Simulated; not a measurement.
# Single-point calculation of Sn₃₂O₃₁ (part 3 of 3)

Sn₃₂O₃₁ (defect cell, 63 atoms in the cell); DFT PBE, scalar-relativistic, plane waves, PAW, spin-polarised; cutoff 420 eV, 1×1×1 k-mesh, Gaussian smearing of 0.05 eV, collinear spins. The structure derives from a Materials Project entry.

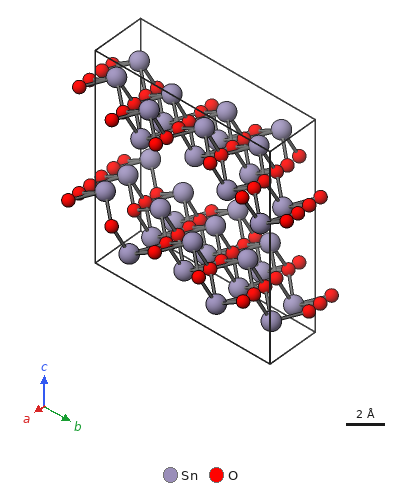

**Figure 1.** The structure (ball-and-stick view of the cell of the calculation, seen slightly off an axis; bonded neighbours outside the cell are drawn too). An atom can appear more than once, as a periodic image.

### Log, continued
```
  k-point 0 ↓: bands = ["-13.1920", "-13.1738", "-13.1621", "-13.1582", "-13.1514", "-13.1373", "-13.1322", "-13.1295", "-13.1287", "-13.1249", ... 171 levels left out ..., "-9.3972", "-9.2320", "-9.2239", "-9.2036", "-9.1790", "-9.1673", "-9.1562", "-9.1534", "-8.8349", "-8.7329", "-0.0026", "0.0038", "0.0510", "0.0916", "0.0943", "0.3729", "0.3942", "0.4805", "0.5031", "0.5036", "0.5893", "0.6283", "0.7071", "0.8120", "1.2006", "1.3898", "1.3934", "1.3950", "1.3972",
      "1.4255", "1.4325", "1.4762", "1.5281", "1.6762", "1.6939", "1.7624", "1.7971", "1.8825", "1.9463", "2.0874", "2.3301", "2.3634", "2.4066", "2.6452", "2.6642", "2.6762", "2.6999", "2.8088", "2.8200", "2.9102", "3.0041", "3.0146", "3.0531", "3.4804", "3.5065", "3.5521", "3.7355", "3.7395", "3.7453", "3.7623", "3.7634", "3.7704", "3.7938", "3.7982", "4.0178", "4.0830", "4.0934", "4.1009", "4.1189",
      "4.1370", "4.1393", "4.1536", "4.1815", "4.1904", "4.2496", "4.2670", "4.2704", "4.2833", "4.3405", "4.3461", "4.3487", "4.3882", "4.4012", "4.4255", "4.4670", "4.4794", "4.7795", "4.8798", "4.9469", "4.9668", "5.0897", "5.1297", "5.4018", "5.5829", "5.5903", "5.6222", "5.6257", "5.6979", "5.7118", "5.7742", "5.7971", "5.9383", "6.0313", "6.0677", "6.0742", "6.0819", "6.0930", "6.1913", "6.2144",
      "6.2161", "6.2313", "6.2401", "6.3411", "6.3452", "6.5399", "6.5470", "6.5662", "6.5989", "6.6088", "6.6212", "6.6313", "6.6396", "6.6960", "6.7040", "6.7136", "6.7632", "6.7733", "6.7825", "7.4017", "7.4813", "7.5178", "7.5225", "7.8643", "7.8678", "8.3845", "8.4274", "9.0777", "9.4640", "10.1225", "10.1914", "10.3834", "10.3876", "10.5160", "10.5411", "10.6563", "10.8476", "10.9025", "10.9329", "10.9542",
      "10.9806", "11.0517", "11.0962", "11.1484", "11.1701", "11.1723", "11.1807", "11.2184", "11.2467", "11.2499", "11.2587", "11.2704", "11.4782", "11.4864", "11.5371", "11.5707", "11.7051", "11.8398", "11.8726", "11.9060", "11.9265", "12.1182", "12.1208", "12.1311", "12.1769", "12.2209", "12.2894", "12.5313", "12.6069", "12.7047", "12.7304", "12.7377", "13.0676", "13.0828", "13.2485", "13.2850", "13.6038", "13.6167", "13.6278", "13.7818",
      "13.8536", "13.8635", "13.8990", "14.0167", "14.0251", "14.0379", "14.0641", "14.0795", "14.1729", "14.1812", "14.2292"]
--- Löwdin populations: 63 sites ---
  site symbol       q [e]    m [muB]
     0     Sn     13.1778     0.0000
     1     Sn     13.1729     0.0000
     2     Sn     13.1730     0.0000
     3     Sn     13.1779     0.0000
     4     Sn     13.1797     0.0000
     5     Sn     13.1847     0.0000
     6     Sn     13.1847     0.0000
     7     Sn     13.1790     0.0000
     8     Sn     13.3483    -0.0000
     9     Sn     13.1895    -0.0000
    10     Sn     13.3587    -0.0000
    11     Sn     13.1890    -0.0000
    12     Sn     13.1752     0.0000
    13     Sn     13.1888    -0.0000
    14     Sn     13.1747     0.0000
    15     Sn     13.1893    -0.0000
    16     Sn     13.3495    -0.0000
    17     Sn     13.1894    -0.0000
    18     Sn     13.1885    -0.0000
    19     Sn     13.3586    -0.0000
    20     Sn     13.1742     0.0000
    21     Sn     13.1886    -0.0000
    22     Sn     13.1885    -0.0000
    23     Sn     13.1740     0.0000
    24     Sn     13.1729     0.0000
    25     Sn     13.1775     0.0000
    26     Sn     13.1724     0.0000
    27     Sn     13.1778     0.0000
    28     Sn     13.1846     0.0000
    29     Sn     13.1787     0.0000
    30     Sn     13.1849     0.0000
    31     Sn     13.1788     0.0000
    32      O      6.7555     0.0000
    33      O      6.7541     0.0000
    34      O      6.7541     0.0000
    35      O      6.7582    -0.0000
    36      O      6.7569     0.0000
    37      O      6.7542     0.0000
    38      O      6.7541     0.0000
    39      O      6.7579    -0.0000
    40      O      6.7582    -0.0000
    41      O      6.7559     0.0000
    42      O      6.7562     0.0000
    43      O      6.7545     0.0000
    44      O      6.7544     0.0000
    45      O      6.7561     0.0000
    46      O      6.7563    -0.0000
    47      O      6.7597     0.0000
    48      O      6.7599     0.0000
    49      O      6.7588     0.0000
    50      O      6.7598    -0.0000
    51      O      6.7604     0.0000
    52      O      6.7605     0.0000
    53      O      6.7585     0.0000
    54      O      6.7601    -0.0000
    55      O      6.7504     0.0000
    56      O      6.7506     0.0000
    57      O      6.7577    -0.0000
    58      O      6.7491     0.0000
    59      O      6.7574    -0.0000
    60      O      6.7574    -0.0000
    61      O      6.7496     0.0000
    62      O      6.7577    -0.0000
  spilling = 0.003271 (of n_electrons = 634.000000)
--- Bader charges: 63 sites ---
  site symbol  charge [e]  shift [e]    m [muB]
     0     Sn      1.2608     0.0019     0.0000
     1     Sn      1.2705     0.0019     0.0000
     2     Sn      1.2704     0.0019     0.0000
     3     Sn      1.2607     0.0019     0.0000
     4     Sn      1.2549     0.0019     0.0000
     5     Sn      1.2575     0.0017     0.0000
     6     Sn      1.2573     0.0017     0.0000
     7     Sn      1.2561     0.0019     0.0000
     8     Sn      1.0097     0.0017     0.0000
     9     Sn      1.2499     0.0016     0.0000
    10     Sn      0.9932     0.0016     0.0000
    11     Sn      1.2503     0.0016     0.0000
    12     Sn      1.2666     0.0018     0.0000
    13     Sn      1.2505     0.0016     0.0000
    14     Sn      1.2675     0.0019     0.0000
    15     Sn      1.2497     0.0015     0.0000
    16     Sn      1.0075     0.0017     0.0000
    17     Sn      1.2497     0.0016     0.0000
    18     Sn      1.2510     0.0016     0.0000
    19     Sn      0.9939     0.0016     0.0000
    20     Sn      1.2681     0.0019     0.0000
    21     Sn      1.2509     0.0016     0.0000
    22     Sn      1.2506     0.0016     0.0000
    23     Sn      1.2683     0.0019     0.0000
    24     Sn      1.2707     0.0019     0.0000
    25     Sn      1.2616     0.0019     0.0000
    26     Sn      1.2711     0.0019     0.0000
    27     Sn      1.2609     0.0019     0.0000
    28     Sn      1.2574     0.0017     0.0000
    29     Sn      1.2562     0.0019     0.0000
    30     Sn      1.2570     0.0017     0.0000
    31     Sn      1.2566     0.0019     0.0000
    32      O     -1.2591     0.0016     0.0000
    33      O     -1.2652     0.0020     0.0000
    34      O     -1.2650     0.0019     0.0000
    35      O     -1.2672     0.0019     0.0000
    36      O     -1.2613     0.0015     0.0000
    37      O     -1.2658     0.0020     0.0000
    38      O     -1.2652     0.0019     0.0000
    39      O     -1.2687     0.0019     0.0000
    40      O     -1.2693     0.0019     0.0000
    41      O     -1.2658     0.0018     0.0000
    42      O     -1.2660     0.0018     0.0000
    43      O     -1.2628     0.0018     0.0000
    44      O     -1.2627     0.0018     0.0000
    45      O     -1.2659     0.0018     0.0000
    46      O     -1.2661     0.0019     0.0000
    47      O     -1.2658     0.0018     0.0000
    48      O     -1.2662     0.0018     0.0000
    49      O     -1.2702     0.0019     0.0000
    50      O     -1.2693     0.0020     0.0000
    51      O     -1.2657     0.0018     0.0000
    52      O     -1.2658     0.0018     0.0000
    53      O     -1.2698     0.0019     0.0000
    54      O     -1.2696     0.0020     0.0000
    55      O     -1.2661     0.0016     0.0000
    56      O     -1.2666     0.0016     0.0000
    57      O     -1.2693     0.0019     0.0000
    58      O     -1.2649     0.0016     0.0000
    59      O     -1.2687     0.0019     0.0000
    60      O     -1.2688     0.0019     0.0000
    61      O     -1.2654     0.0016     0.0000
    62      O     -1.2693     0.0019     0.0000
  estimated error of the sums over rays = 4.5e-4 e
```

### Results in brief

```tsv
quantity	value
outcome	converged
electrons treated	634
free energy	−210365.2986 eV
Fermi energy	8.753 eV
gap on the k-point mesh	0.65 eV
net moment of the cell	0.00 μB
integrated absolute moment	0.00 μB
largest force (length of the vector)	0.044 eV/Å
hardware	8 threads of Intel Xeon (Granite Rapids), 32 GiB of memory available, shared host
wall time	60 s (CPU time 7.9 min)
peak memory	2.8 GiB
```

Warnings of the run: starting moments were lost or changed. The mesh needn't hold the band edges, so the true gap of this method can differ. The k-point mesh may be coarse for a cell of this size, so the results may not be converged.
